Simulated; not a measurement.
# Al₂₃GaP₂₄: geometry relaxation (part 1 of 2)

- system: Al₂₃GaP₂₄ (defect cell, 48 atoms in the cell)
- method: DFT PBE, scalar-relativistic, plane waves, PAW, no spin polarisation

The structure derives from a Materials Project entry. It belongs to a series of runs on one base structure; here: Ga on a Al site (b), charge +0, atoms relaxed at the host's cell.

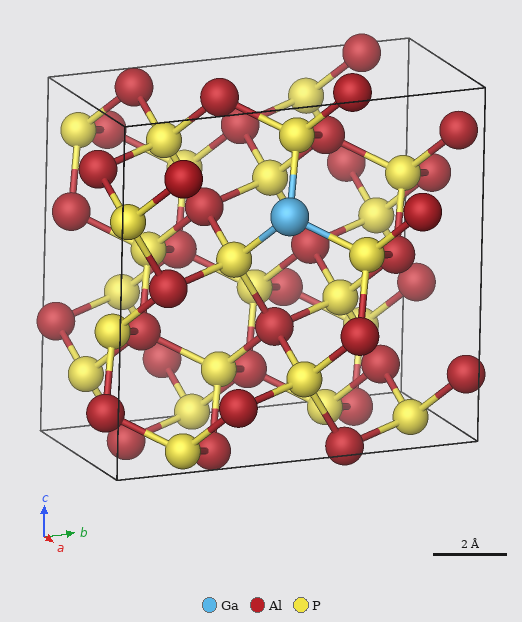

Fig. 1: The structure as given in the input (ball-and-stick view of the cell of the calculation, seen slightly off an axis).

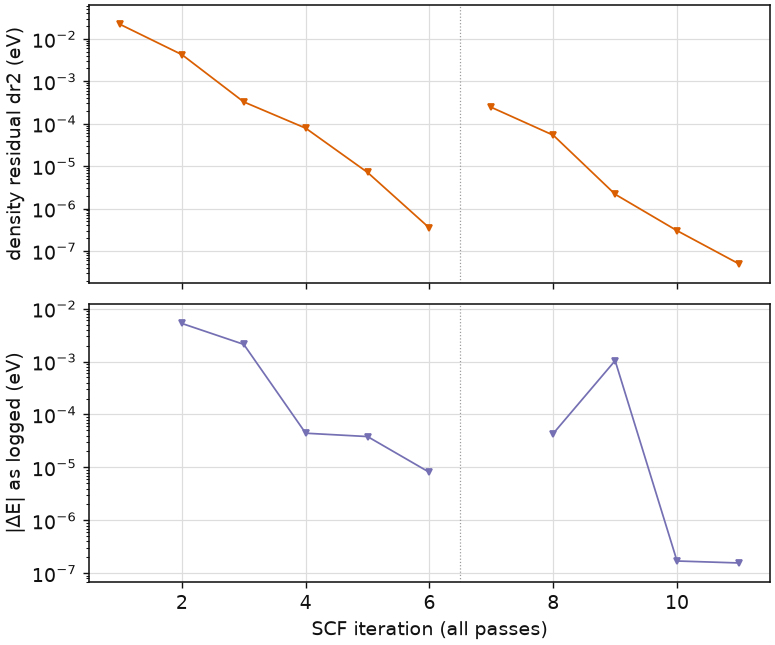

Fig. 2: Convergence of the self-consistent field: density residual dr2 and size of the energy change against the SCF iteration. The dotted lines part the SCF passes of the relaxation: geometry steps, rejected trials and re-solves on a re-selected basis. The passes take 6 and 5 iterations.

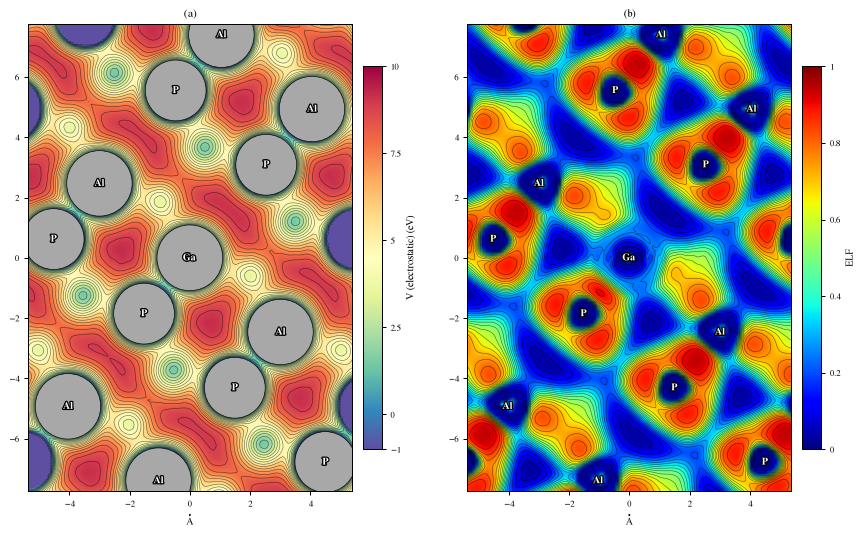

Fig. 3: (a) electrostatic potential (local pseudopotential plus Hartree) felt by an electron; (b) ELF on the (101̄) plane of the calculation cell. Grey discs, where drawn, cover atomic cores. The plane passes through Ga, Al and P nuclei. Al–P (2.39 Å): the ELF peaks at about 0.95 between the atoms (a covalent bond). Ga–P (2.40 Å): the ELF is about 0.75 at the midpoint. The strong features right at Ga lie inside the PAW spheres (semicore, d or f shells) and say nothing about bonding. Outside the cores the potential energy rises away from the atoms and is highest about 2.2 Å from the nearest atoms; outside the discs it spans about 10 eV, and its zero is arbitrary. The plotted fields are those of the smooth pseudo-waves, so they aren't physical inside the PAW spheres.

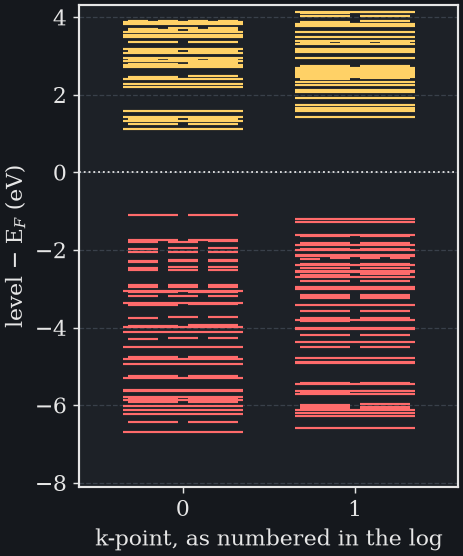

Fig. 4: Kohn–Sham levels near the Fermi level (dotted) at the few k-points that the log prints; levels within 0.02 eV of each other stand side by side. Among these points the highest filled and lowest empty levels are 2.21 eV apart, which is the gap on the mesh.

The input that produced these results follows, with the program's output.

## Input file
```yaml
crystal:
  lattice:
    - [-7.7752448378, -1.0e-10, -6.3808424444]
    - [3.8876224188, 6.7335595502, -6.3808424444]
    - [3.887622419, -6.7335595501, -6.3808424444]
  atoms:
    - { symbol: Ga, position: [0.8333177203, 0.4999843869, 0.6666510536] }
    - { symbol: Al, position: [0.4999843869, 0.1666510536, 0.3333177203] }
    - { symbol: Al, position: [0.6666510536, 0.3333177203, 0.9999843869] }
    - { symbol: Al, position: [0.1666510536, 0.3333177203, 0.4999843869] }
    - { symbol: Al, position: [0.6666510536, 0.8333177203, 0.4999843869] }
    - { symbol: Al, position: [0.3333177203, 0.4999843869, 0.1666510536] }
    - { symbol: Al, position: [0.9999843869, 0.1666510536, 0.8333177203] }
    - { symbol: Al, position: [0.8333177203, 0.9999843869, 0.1666510536] }
    - { symbol: Al, position: [0.4999843869, 0.6666510536, 0.8333177203] }
    - { symbol: Al, position: [0.3333177203, 0.9999843869, 0.6666510536] }
    - { symbol: Al, position: [0.9999843869, 0.6666510536, 0.3333177203] }
    - { symbol: Al, position: [0.1666510536, 0.8333177203, 0.9999843869] }
    - { symbol: Al, position: [0.4999843869, 0.3333177203, 0.6666510536] }
    - { symbol: Al, position: [0.1666510536, 0.9999843869, 0.3333177203] }
    - { symbol: Al, position: [0.3333177203, 0.1666510536, 0.9999843869] }
    - { symbol: Al, position: [0.8333177203, 0.1666510536, 0.4999843869] }
    - { symbol: Al, position: [0.3333177203, 0.6666510536, 0.4999843869] }
    - { symbol: Al, position: [0.9999843869, 0.3333177203, 0.1666510536] }
    - { symbol: Al, position: [0.6666510536, 0.9999843869, 0.8333177203] }
    - { symbol: Al, position: [0.4999843869, 0.8333177203, 0.1666510536] }
    - { symbol: Al, position: [0.1666510536, 0.4999843869, 0.8333177203] }
    - { symbol: Al, position: [0.9999843869, 0.8333177203, 0.6666510536] }
    - { symbol: Al, position: [0.6666510536, 0.4999843869, 0.3333177203] }
    - { symbol: Al, position: [0.8333177203, 0.6666510536, 0.9999843869] }
    - { symbol: P, position: [0.7083489464, 0.3750156131, 0.5416822797] }
    - { symbol: P, position: [0.3750156131, 0.0416822797, 0.2083489464] }
    - { symbol: P, position: [0.5416822797, 0.2083489464, 0.8750156131] }
    - { symbol: P, position: [0.0416822797, 0.2083489464, 0.3750156131] }
    - { symbol: P, position: [0.5416822797, 0.7083489464, 0.3750156131] }
    - { symbol: P, position: [0.2083489464, 0.3750156131, 0.0416822797] }
    - { symbol: P, position: [0.8750156131, 0.0416822797, 0.7083489464] }
    - { symbol: P, position: [0.7083489464, 0.8750156131, 0.0416822797] }
    - { symbol: P, position: [0.3750156131, 0.5416822797, 0.7083489464] }
    - { symbol: P, position: [0.2083489464, 0.8750156131, 0.5416822797] }
    - { symbol: P, position: [0.8750156131, 0.5416822797, 0.2083489464] }
    - { symbol: P, position: [0.0416822797, 0.7083489464, 0.8750156131] }
    - { symbol: P, position: [0.3750156131, 0.2083489464, 0.5416822797] }
    - { symbol: P, position: [0.0416822797, 0.8750156131, 0.2083489464] }
    - { symbol: P, position: [0.2083489464, 0.0416822797, 0.8750156131] }
    - { symbol: P, position: [0.7083489464, 0.0416822797, 0.3750156131] }
    - { symbol: P, position: [0.2083489464, 0.5416822797, 0.3750156131] }
    - { symbol: P, position: [0.8750156131, 0.2083489464, 0.0416822797] }
    - { symbol: P, position: [0.5416822797, 0.8750156131, 0.7083489464] }
    - { symbol: P, position: [0.3750156131, 0.7083489464, 0.0416822797] }
    - { symbol: P, position: [0.0416822797, 0.3750156131, 0.7083489464] }
    - { symbol: P, position: [0.8750156131, 0.7083489464, 0.5416822797] }
    - { symbol: P, position: [0.5416822797, 0.3750156131, 0.2083489464] }
    - { symbol: P, position: [0.7083489464, 0.5416822797, 0.8750156131] }
  host:
    lattice:
      - [3.8876224189, 0.0, 0.0]
      - [-1.9438112095, 3.3667797751, 0.0]
      - [0.0, 0.0, 6.3808424444]
    atoms:
      - { symbol: Al, position: [0.3333333333, 0.6666666667, 4.68392e-05] }
      - { symbol: Al, position: [0.6666666667, 0.3333333333, 0.5000468392] }
      - { symbol: P, position: [0.3333333333, 0.6666666667, 0.3749531608] }
      - { symbol: P, position: [0.6666666667, 0.3333333333, 0.8749531608] }
basis:
  ecutwfc: 420
  xc_grid: 2
kpoints:
  mp_grid: { grid: [2, 2, 2], shift: [0.5, 0.5, 0.5] }
hamiltonian:
  xc: pbe
scf:
  occupations: { method: gaussian, width: 0.01 }
output:
  forces: true
  stress: false
  eigenvalues: true
  charged_corrections:
    defect_position: [0.83331772, 0.49998439, 0.66665105]
    epsilon: [[10.2174, 0.0, 0.0], [0.0, 10.2174, 0.0], [0.0, 0.0, 10.9919]]
  write_density: true
  write_potential: true
  elf: true
  volumetric_format: npy
relax:
  adjacent_minimum: "off"
  f_tol: 0.025
  max_steps: 45
```

Command:
```bash
dft run input.yaml --threads 4 --pin off --max-ram 6144MiB --backend cpu --events-out ev --progress --plain --runs-dir out
```

## The program's output
```
Engine: dft, aarch64-unknown-linux-gnu
Pseudopotentials: kind: paw
Pseudopotential: Ga, paw, valence charge 13, recommended cutoff 420 eV (normal), Ga.paw
Pseudopotential: Al, paw, valence charge 3, recommended cutoff 420 eV (normal), Al.paw
Pseudopotential: P, paw, valence charge 5, recommended cutoff 420 eV (normal), P.paw
Functional definition: PBE
  parameter kappa = 0.804
  parameter beta = 0.06672455060314922
  exchange = pbe_x(kappa = kappa, mu = beta*pi^2/3)
  correlation = pbe_c(beta = beta)
Crystal: 48 atoms, lattice volume = 1002.208 Å³
Basis set: ecut = 420 eV, 19545 PW (Γ), exchange–correlation on 144×144×144 points (8 copies of the dense FFT grid, shifted against one another)
Bands: 149, of which v1, the nominal top of the filled ones, is band 101 counted from 1 (100 counted from 0)
Symmetry: 3 space group operations
Space group: R3 (ITA 146), of the structure as read, at distance tolerance 1.0e-4 Å
k-points: 2 of 8 (time reversal used)
Non-local potential: Ga, projectors of the file, l = 0: 2, l = 1: 2, l = 2: 3, l = 3: 1
Non-local potential: Al, projectors of the file, l = 0: 2, l = 1: 2, l = 2: 1
Non-local potential: P, projectors of the file, l = 0: 2, l = 1: 2, l = 2: 2
PAW form: soft (Blöchl's): semilocal exchange-correlation on the pseudo side does not see the compensation charge
PAW one-centre angular grid: Ga, 590 points (default); XC on 64 Gauss nodes
PAW one-centre angular grid: Al, 110 points (default); XC on 64 Gauss nodes
PAW one-centre angular grid: P, 110 points (default); XC on 64 Gauss nodes
Initial density: superposition of atomic densities (neutral atoms: chi_scale 0, normalization atom), corrected by the library's trained network
Initial wavefunctions: pseudopotential atomic-orbital guess
Functional: x = pbe(κ = 0.804, μ = 0.2195149727645171), c = pbe(β = 0.06672455060314922)
SCF iter   1: F=—  HF=-34311.556052 eV  |F-HF|=—  |Δ(HF+E_count)|=         —  Δρ=1.16e-3  dr2=2.20e-2  ethr=1.77e-3  ⟨swp⟩=8.0  Hψ=1589  notcnv=0  defer=41
preconditioner: auto → Resta (q_TF=auto, 2.089 Å⁻¹)  ε∞=4.6  [insulator: Δε(μ)=2.198 eV  Ē_g=8.842 eV  σ=0.010 eV  W_gap=1.00  n_scr=154 (ndim 8)  ℏωp=16.7 eV  f_vac=0.000  D(μ)=0.00/eV (n_scr^D=0)  ε∞_Penn≈4.6]
SCF iter   2: F=—  HF=-34311.550810 eV  |F-HF|=—  |Δ(HF+E_count)|=   5.24e-3  Δρ=5.53e-4  dr2=4.25e-3  ethr=1.09e-5  ⟨swp⟩=3.0  Hψ=578  notcnv=0  defer=81
SCF iter   3: F=—  HF=-34311.552916 eV  |F-HF|=—  |Δ(HF+E_count)|=   2.11e-3  Δρ=1.84e-4  dr2=3.26e-4  ethr=2.11e-6  ⟨swp⟩=2.0  Hψ=434  notcnv=0  defer=81
SCF iter   4: F=—  HF=-34311.552960 eV  |F-HF|=—  |Δ(HF+E_count)|=   4.43e-5  Δρ=8.14e-5  dr2=7.84e-5  ethr=1.61e-7  ⟨swp⟩=2.0  Hψ=416  notcnv=0  defer=81
iter 5 did not close the SCF: its close was put off for the readings that it lacked (scf_convergence_deferred on its scf_iter line)
SCF iter   5: F=-34311.553005 eV  HF=-34311.552998 eV  |F-HF|=6.08e-6  |Δ(HF+E_count)|=   3.83e-5  Δρ=2.26e-5  dr2=7.10e-6  ethr=3.88e-8  ⟨swp⟩=2.0  Hψ=390  notcnv=0  defer=81
SCF iter   6: F=-34311.553007 eV  HF=-34311.553007 eV  |F-HF|=4.47e-7  |Δ(HF+E_count)|=   8.07e-6  Δρ=5.48e-6  dr2=3.47e-7  ethr=3.52e-9  ⟨swp⟩=20.0  Hψ=3026  notcnv=0
SCF 1 converged in 6 iterations: F = -34311.553007 eV  dr2 = 3.47e-7
  greatest PAW one-centre occupation: 0.994 electrons in one spin orbital (limit 2), on the Ga atom at site 0 (counted from 0), in its partial waves of l = 2
relax step   1: F+E_penalty+E_count = -34311.55300700 eV  Δ(F+E_penalty+E_count) = +0.000e0 eV  max|allowed force component| = 6.498e-2 eV/Å  Δτ_max = 0.0000 Å  (6 SCF iters, dr2 threshold 1.56e-5 eV, accepted)
Initial density: handed on by an earlier stage of this run
Initial wavefunctions: those handed on with the density
iter 1 solved again at ethr=1.12e-7 eV; its pass at ethr=3.10e-3 eV (dr2=2.27e-4 eV) is discarded
SCF iter   1: F=—  HF=-34311.552697 eV  |F-HF|=—  |Δ(HF+E_count)|=         —  Δρ=1.94e-4  dr2=2.43e-4  ethr=1.12e-7  ⟨swp⟩=3.0  Hψ=987  notcnv=0  defer=81
preconditioner: auto → Resta (q_TF=auto, 2.089 Å⁻¹)  ε∞=4.5  [insulator: Δε(μ)=2.209 eV  Ē_g=8.849 eV  σ=0.010 eV  W_gap=1.00  n_scr=154 (ndim 8)  ℏωp=16.7 eV  f_vac=0.000  D(μ)=0.00/eV (n_scr^D=0)  ε∞_Penn≈4.5]
SCF iter   2: F=—  HF=-34311.552653 eV  |F-HF|=—  |Δ(HF+E_count)|=   4.37e-5  Δρ=9.76e-5  dr2=5.36e-5  ethr=1.12e-7  ⟨swp⟩=2.5  Hψ=441  notcnv=0  defer=81
SCF iter   3: F=—  HF=-34311.553697 eV  |F-HF|=—  |Δ(HF+E_count)|=   1.04e-3  Δρ=1.36e-5  dr2=2.17e-6  ethr=2.65e-8  ⟨swp⟩=2.0  Hψ=402  notcnv=0  defer=81
SCF iter   4: F=—  HF=-34311.553697 eV  |F-HF|=—  |Δ(HF+E_count)|=   1.71e-7  Δρ=5.26e-6  dr2=3.01e-7  ethr=1.07e-9  ⟨swp⟩=2.0  Hψ=419  notcnv=0  defer=81
SCF iter   5: F=-34311.553697 eV  HF=-34311.553697 eV  |F-HF|=3.79e-8  |Δ(HF+E_count)|=   1.57e-7  Δρ=2.20e-6  dr2=4.97e-8  ethr=4.95e-11  ⟨swp⟩=18.5  Hψ=2790  notcnv=0
SCF 2 converged in 5 iterations: F = -34311.553697 eV  dr2 = 4.97e-8
relax step   2: F+E_penalty+E_count = -34311.55369657 eV  Δ(F+E_penalty+E_count) = -6.896e-4 eV  max|allowed force component| = 1.471e-2 eV/Å  Δτ_max = 0.0089 Å  (5 SCF iters, accepted)
SCF converged after 5 iterations
Free energy (F): -34311.553697 eV
Harris-Foulkes:  -34311.553697 eV  (|F-HF|=3.79e-8)
Internal energy: -34311.553697 eV  (E = F + TS)
E sigma→0 (E₀):  -34311.553697 eV
Fermi energy:    5.919443 eV
--- Per-component energies (eV) ---
  E_band       = -0.860995
  E_kinetic    = 2327.729640
  E_local      = -4944.262234  (includes V_loc(G=0)·N_el)
  E_nonlocal   = 1480.875984
  E_hartree    = 1998.204130
  E_xc         = -2459.557371
  E_vxc        = -2181.864343  (∫ρ·V_xc dr)
  E_paw        = -26406.016277  (= ΣΔE_a)
  E_vpaw       = -679.756753  (= ΣTr[D̂ρ^β])
  E_aug_tail   = -0.000086  (compensation charges beyond the density's cutoff)
  E_ewald      = -6308.527483
  E_smearing   = -0.000000  (= −TS)
  E_closure    = 0.000000  (closes the sum)
  Σ components = -34311.553697   (vs F -34311.553697, Δ=0.00e0)
--- Forces (eV/Å), atoms counted from 1 ---
  atom   1  Ga    -0.00000000    -0.00000000     0.01044107
  atom   2  Al    -0.00000000    -0.00000000    -0.00292904
  atom   3  Al    -0.00008914     0.00324633    -0.00042563
  atom   4  Al     0.00285597    -0.00154596    -0.00042563
  atom   5  Al    -0.00276683    -0.00170036    -0.00042563
  atom   6  Al    -0.00163603     0.00048557     0.00012878
  atom   7  Al     0.00098719     0.00322381    -0.00054242
  atom   8  Al     0.00039750    -0.00165963     0.00012878
  atom   9  Al    -0.00328550    -0.00075698    -0.00054242
  atom  10  Al     0.00123853     0.00117406     0.00012878
  atom  11  Al     0.00229831    -0.00246684    -0.00054242
  atom  12  Al    -0.00000000    -0.00000000    -0.00170445
  atom  13  Al    -0.00045090     0.00014921    -0.00035437
  atom  14  Al    -0.00078479    -0.00037567     0.00055894
  atom  15  Al     0.00071773    -0.00049182     0.00055894
  atom  16  Al     0.00035467     0.00031589    -0.00035437
  atom  17  Al    -0.00021929    -0.00041764     0.00123184
  atom  18  Al     0.00047133     0.00001891     0.00123184
  atom  19  Al    -0.00025204     0.00039873     0.00123184
  atom  20  Al     0.00006706     0.00086748     0.00055894
  atom  21  Al     0.00435109     0.00149038     0.00100744
  atom  22  Al    -0.00088484    -0.00451335     0.00100744
  atom  23  Al     0.00009623    -0.00046510    -0.00035437
  atom  24  Al    -0.00346626     0.00302297     0.00100744
  atom  25  P      0.00000000     0.00000000     0.00346069
  atom  26  P      0.00000000    -0.00000000    -0.00021461
  atom  27  P     -0.00204900     0.00203828    -0.00122469
  atom  28  P      0.00278970     0.00075535    -0.00122469
  atom  29  P     -0.00074070    -0.00279363    -0.00122469
  atom  30  P      0.00043973    -0.00027590    -0.00063001
  atom  31  P      0.00195675     0.00224626    -0.00228973
  atom  32  P      0.00001907     0.00051877    -0.00063001
  atom  33  P     -0.00292369     0.00057147    -0.00228973
  atom  34  P     -0.00045880    -0.00024287    -0.00063001
  atom  35  P      0.00096694    -0.00281773    -0.00228973
  atom  36  P      0.00000000    -0.00000000     0.00273478
  atom  37  P      0.00012462    -0.00194714     0.00077675
  atom  38  P      0.00031373     0.00184964    -0.00041617
  atom  39  P     -0.00175870    -0.00065312    -0.00041617
  atom  40  P     -0.00174858     0.00086565     0.00077675
  atom  41  P      0.00130067    -0.00088331     0.00110116
  atom  42  P      0.00011464     0.00156807     0.00110116
  atom  43  P     -0.00141531    -0.00068476     0.00110116
  atom  44  P      0.00144497    -0.00119652    -0.00041617
  atom  45  P     -0.01282093    -0.00720664    -0.00285099
  atom  46  P      0.00016933     0.01470657    -0.00285099
```

The PBE relaxation behind this (48 atoms in its input) took 35 s on 4 threads of Arm Neoverse V1, with a peak memory of 1.7 GiB. The machine was shared, and the program was a development build.
